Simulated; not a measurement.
**Run report: In₃GaN₄, single-point calculation (part 1 of 2)**

- system: In₃GaN₄ (P3m1, 32 atoms in the cell)
- method: DFT PBE, scalar-relativistic, plane waves, PAW, no spin polarisation

The structure derives from a Materials Project entry. Figures and captions count atoms from 1; the log counts them from 0 in places.

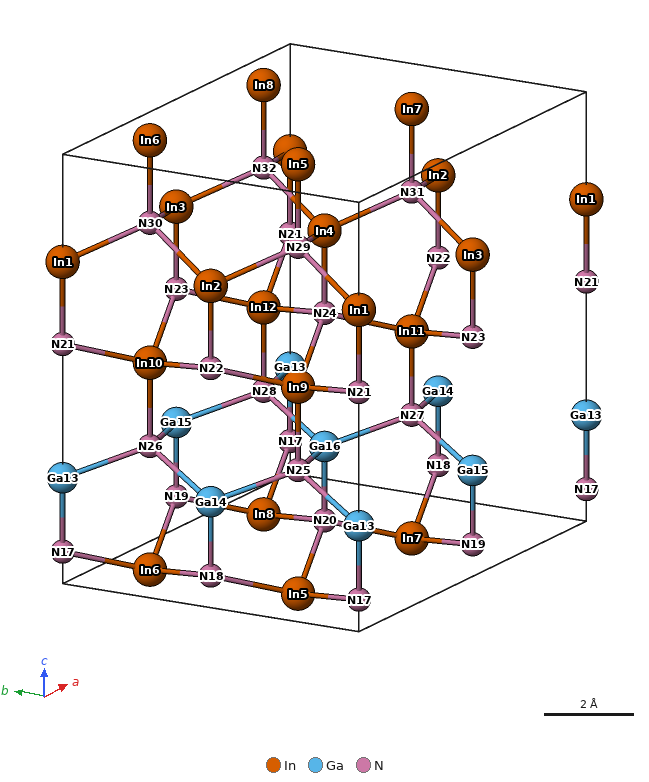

Figure 1. The structure (ball-and-stick view of the cell of the calculation, seen at an oblique angle; atoms are numbered from 1 in the order of the input). An atom can appear more than once, as a periodic image.

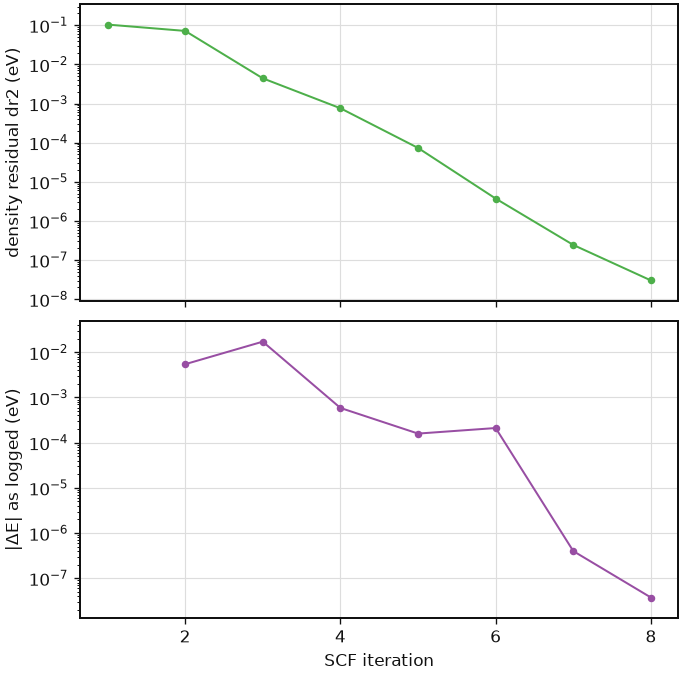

Figure 2. Convergence of the self-consistent field: density residual dr2 and size of the energy change against the SCF iteration. The residual falls at every step.

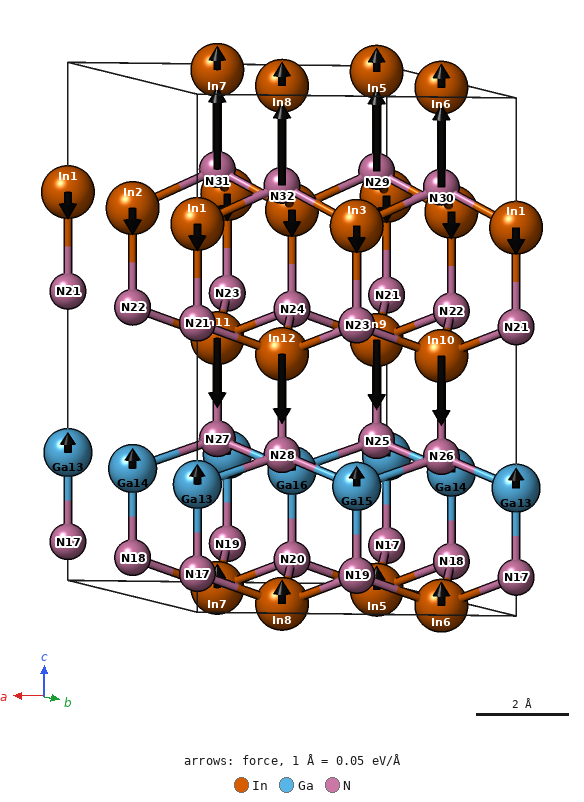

Figure 3. Forces on the atoms as black arrows (ball-and-stick view of the cell of the calculation, seen at an oblique angle; atoms are numbered from 1 in the order of the input). The largest act on N29, N30, N31, N32 (0.09 eV/Å); In9, In10, In11, In12 (0.08 eV/Å); In1, In2, In3, In4 (0.03 eV/Å). 

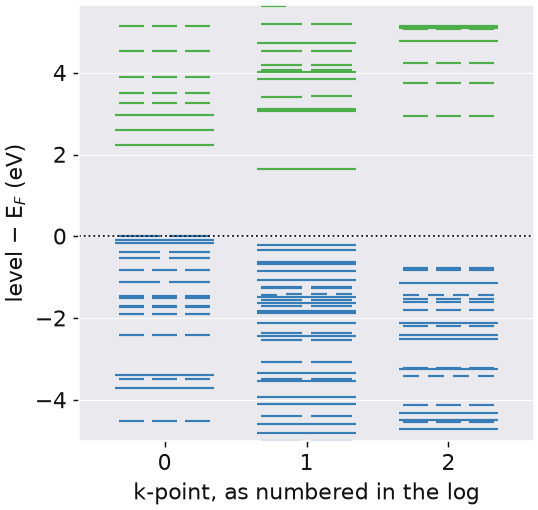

Figure 4. Kohn–Sham levels near the Fermi level (dotted) at the few k-points that the log prints; levels within 0.02 eV of each other stand side by side. The system is metallic on the full mesh.

The input and output of the run follow.

**The input**
```yaml
crystal:
  lattice:
    - [6.98576, 0.0, 0.0]
    - [-3.49288, 6.049846, 0.0]
    - [0.0, 0.0, 11.354861]
  atoms:
    - { symbol: In, position: [0.0, 0.0, 0.749555] }
    - { symbol: In, position: [0.0, 0.5, 0.749555] }
    - { symbol: In, position: [0.5, 0.0, 0.749555] }
    - { symbol: In, position: [0.5, 0.5, 0.749555] }
    - { symbol: In, position: [0.166667, 0.333333, 0.00844] }
    - { symbol: In, position: [0.166667, 0.833333, 0.00844] }
    - { symbol: In, position: [0.666667, 0.333333, 0.00844] }
    - { symbol: In, position: [0.666667, 0.833333, 0.00844] }
    - { symbol: In, position: [0.166667, 0.333333, 0.490524] }
    - { symbol: In, position: [0.166667, 0.833333, 0.490524] }
    - { symbol: In, position: [0.666667, 0.333333, 0.490524] }
    - { symbol: In, position: [0.666667, 0.833333, 0.490524] }
    - { symbol: Ga, position: [0.0, 0.0, 0.246741] }
    - { symbol: Ga, position: [0.0, 0.5, 0.246741] }
    - { symbol: Ga, position: [0.5, 0.0, 0.246741] }
    - { symbol: Ga, position: [0.5, 0.5, 0.246741] }
    - { symbol: "N", position: [0.0, 0.0, 0.074718] }
    - { symbol: "N", position: [0.0, 0.5, 0.074718] }
    - { symbol: "N", position: [0.5, 0.0, 0.074718] }
    - { symbol: "N", position: [0.5, 0.5, 0.074718] }
    - { symbol: "N", position: [0.0, 0.0, 0.5581] }
    - { symbol: "N", position: [0.0, 0.5, 0.5581] }
    - { symbol: "N", position: [0.5, 0.0, 0.5581] }
    - { symbol: "N", position: [0.5, 0.5, 0.5581] }
    - { symbol: "N", position: [0.166667, 0.333333, 0.296412] }
    - { symbol: "N", position: [0.166667, 0.833333, 0.296412] }
    - { symbol: "N", position: [0.666667, 0.333333, 0.296412] }
    - { symbol: "N", position: [0.666667, 0.833333, 0.296412] }
    - { symbol: "N", position: [0.166667, 0.333333, 0.816308] }
    - { symbol: "N", position: [0.166667, 0.833333, 0.816308] }
    - { symbol: "N", position: [0.666667, 0.333333, 0.816308] }
    - { symbol: "N", position: [0.666667, 0.833333, 0.816308] }
basis:
  ecutwfc: 420
  fft_grid_basis: typed
kpoints:
  mp_grid: { grid: [3, 3, 1] }
hamiltonian:
  xc: pbe
  pseudopotentials: { kind: paw }
scf:
  occupations: { method: gaussian, width: 0.05 }
output:
  forces: true
  stress: false
  eigenvalues: true
  bader: false
  write_density: true
  volumetric_format: npy
```

Launched with:
```bash
dft run input.yaml --threads 4 --pin off --max-ram 10240MiB --backend cpu --events-out ev --progress --plain --runs-dir out
```

**Log**
```
Warning: the atoms were moved onto the symmetric positions of the space group found under crystal.symmetry.tolerance 1.0e-5 (fractional; no operation is sought that the atoms, as they stand in a round, miss by more than twice it, and no atom is moved by as much as it), and the run uses the moved positions. Before a round's move an operation carried an atom to 3.49e-6 Å from where it should land, the largest such distance. Atom 4 (counting from 0) moved farthest, by 4.03e-6 Å; the longest move in fractions of the cell, of whichever atom, is 0.04 of the tolerance, in 1 round. To run the atoms as typed, lower crystal.symmetry.tolerance until the operations that they miss are no longer found, or set crystal.symmetry.detect: false (a key that needs symmetry detection or time reversal refuses this as the deck is read). The positions used, in the order of the run's atom list: position: [-1.850372590034581e-17, 9.251876185062706e-18, 0.749555]; position: [-1.850372590034581e-17, 0.5, 0.749555]; position: [0.5, 9.251876185062706e-18, 0.749555]; position: [0.5, 0.5, 0.749555]; position: [0.16666666666666663, 0.33333333333333337, 0.00844]; position: [0.16666666666666663, 0.8333333333333334, 0.00844]; position: [0.6666666666666666, 0.33333333333333337, 0.00844]; position: [0.6666666666666666, 0.8333333333333334, 0.00844]; position: [0.16666666666666663, 0.33333333333333337, 0.490524]; position: [0.16666666666666663, 0.8333333333333334, 0.490524]; position: [0.6666666666666666, 0.33333333333333337, 0.490524]; position: [0.6666666666666666, 0.8333333333333334, 0.490524]; position: [-1.850372590034581e-17, 9.251876185062706e-18, 0.246741]; position: [-1.850372590034581e-17, 0.5, 0.246741]; position: [0.5, 9.251876185062706e-18, 0.246741]; position: [0.5, 0.5, 0.246741]; position: [-1.850372590034581e-17, 9.251876185062706e-18, 0.074718]; position: [-1.850372590034581e-17, 0.5, 0.074718]; position: [0.5, 9.251876185062706e-18, 0.074718]; position: [0.5, 0.5, 0.074718]; position: [-1.850372590034581e-17, 9.251876185062706e-18, 0.5581]; position: [-1.850372590034581e-17, 0.5, 0.5581]; position: [0.5, 9.251876185062706e-18, 0.5581]; position: [0.5, 0.5, 0.5581]; position: [0.16666666666666663, 0.33333333333333337, 0.296412]; position: [0.16666666666666663, 0.8333333333333334, 0.296412]; position: [0.6666666666666666, 0.33333333333333337, 0.296412]; position: [0.6666666666666666, 0.8333333333333334, 0.296412]; position: [0.16666666666666663, 0.33333333333333337, 0.816308]; position: [0.16666666666666663, 0.8333333333333334, 0.816308]; position: [0.6666666666666666, 0.33333333333333337, 0.816308]; position: [0.6666666666666666, 0.8333333333333334, 0.816308]; The lattice was moved too: crystal.lattice keeps the space group found at crystal.symmetry.tolerance 1.0e-5 only nearly: the operation that it misses by the most changes a squared length by the fraction 1.07e-7. The run uses the lattice that is a stretch of the typed one, with no rotation, onto the one that keeps every operation to a double's rounding (on a very oblique basis the stretch itself rounds by more); the deck's lattice vector that moved farthest moved by 2.17e-7 Å. To run the lattice as typed, set crystal.symmetry.tolerance under 1.07e-7, the least fraction by which an operation that the lattice misses changes a squared length (the same key also sets how far an atom may lie from its image, so lowering it can lose operations that the atoms keep only within it), or set crystal.symmetry.detect: false, as for the atoms. crystal.lattice made exact, in Å and degrees: [[6.985760216655784, 0.0, 0.0], [-3.492880108327892, 6.0498458123705925, 0.0], [0.0, 0.0, 11.354861]]. Pasted over the deck's crystal.lattice, beside positions in fractional coordinates, it runs the same cell (given as lengths and angles, that cell in the form's own orientation, a rigid turn of the misfit's size from the one run here, for which a checkpoint.post_process_only pass over this run's state can be refused: where this run relaxes nothing, give such a pass this deck's own crystal.lattice, as typed; behind a relaxation, as crystal.lattice, the state's own cell, identity.cell in its checkpoint.json), and a matrix so pasted ends this notice, except on a very skew basis of the lattice, where the rounding of the pasted numbers themselves can read as a misfit: the cell is then moved again, and that move is told again. The lattice as run is in this notice's lattice.as_run_ang field (Run.prep()["deck_notices"] in Python, the deck_notice line of an events file, deck_notices of dft run --dry-run=json, or deck_notices in record.json in the deck's checkpoint.write directory).
Engine: dft, aarch64-unknown-linux-gnu
Pseudopotentials: kind: paw
Pseudopotential: In, paw, valence charge 13, recommended cutoff 420 eV (normal), In.paw
Pseudopotential: Ga, paw, valence charge 13, recommended cutoff 420 eV (normal), Ga.paw
Pseudopotential: N, paw, valence charge 5, recommended cutoff 420 eV (normal), N.paw
Functional definition: PBE
  parameter kappa = 0.804
  parameter beta = 0.06672455060314922
  exchange = pbe_x(kappa = kappa, mu = beta*pi^2/3)
  correlation = pbe_c(beta = beta)
Crystal: 32 atoms, lattice volume = 479.888 Å³
Basis set: ecut = 420 eV, 9415 PW (Γ), exchange–correlation on 96×96×160 points (8 copies of the dense FFT grid, shifted against one another)
Bands: 176, of which v1, the nominal top of the filled ones, is band 144 counted from 1 (143 counted from 0)
Symmetry: 24 space group operations
Space group: P3m1 (ITA 156), of the structure as read, at distance tolerance 7.8e-5 Å
k-points: 3 of 9 (time reversal used)
Non-local potential: In, projectors of the file, l = 0: 2, l = 1: 2, l = 2: 2, l = 3: 2
Non-local potential: Ga, projectors of the file, l = 0: 2, l = 1: 2, l = 2: 3, l = 3: 1
Non-local potential: N, projectors of the file, l = 0: 2, l = 1: 2, l = 2: 1
PAW form: soft (Blöchl's): semilocal exchange-correlation on the pseudo side does not see the compensation charge
PAW one-centre angular grid: In, 590 points (default); XC on 64 Gauss nodes
PAW one-centre angular grid: Ga, 590 points (default); XC on 64 Gauss nodes
PAW one-centre angular grid: N, 110 points (default); XC on 64 Gauss nodes
Initial density: superposition of atomic densities (neutral atoms: chi_scale 0, normalization atom), corrected by the library's trained network
Initial wavefunctions: pseudopotential atomic-orbital guess
Functional: x = pbe(κ = 0.804, μ = 0.2195149727645171), c = pbe(β = 0.06672455060314922)
```

A run of the calculation behind this (32 atoms in its input) took 6.5 s on 4 threads of Arm Neoverse V2, with a peak memory of 1.4 GiB. The host was shared, and the program was a development build.
